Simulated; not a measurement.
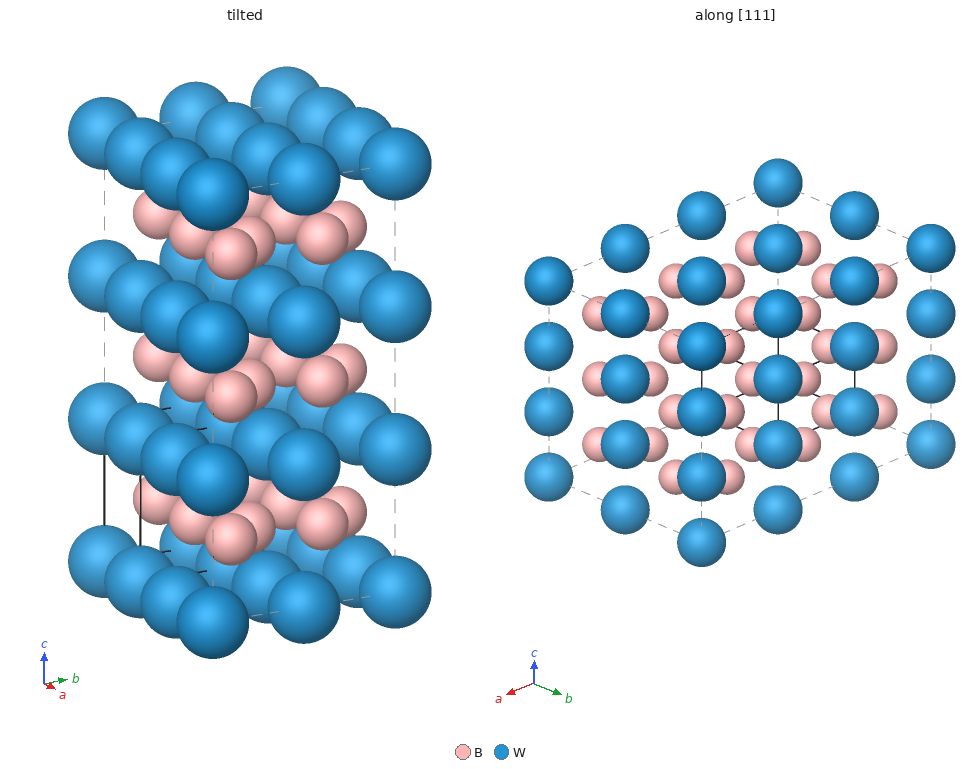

We look at a spheres-only model of the crystal slightly off an axis and along [111]. The conventional unit cell (solid box) is repeated to 3×2×3 cells. Cell: a = 3.010 Å, b = 3.010 Å, c = 3.317 Å, α = 90.00°, β = 90.00°, γ = 120.00°.

Chemical formula B₂W. The structure has P6/mmm (No. 191) symmetry and a primitive hexagonal lattice. In terms of structure types, this is AlB₂ type. One cell contains 2 B, 1 W, 3 atoms in all. About every B there are six W and three B (about 2.4 Å to W, 1.7 Å to B). W is surrounded by twelve B at about 2.4 Å. Some metal-metal contacts may not be counted.

It derives from a structure as deposited in the Crystallography Open Database. Earlier steps of the study may have refined or changed the cell and positions. It went into a calculation with the program.

Run time: a run of the PBEsol single point behind this (3 atoms in its input) took 48 s of wall time on one thread of Arm Neoverse V1, with a peak memory of 0.44 GiB. The host was shared, and the program was a development build.
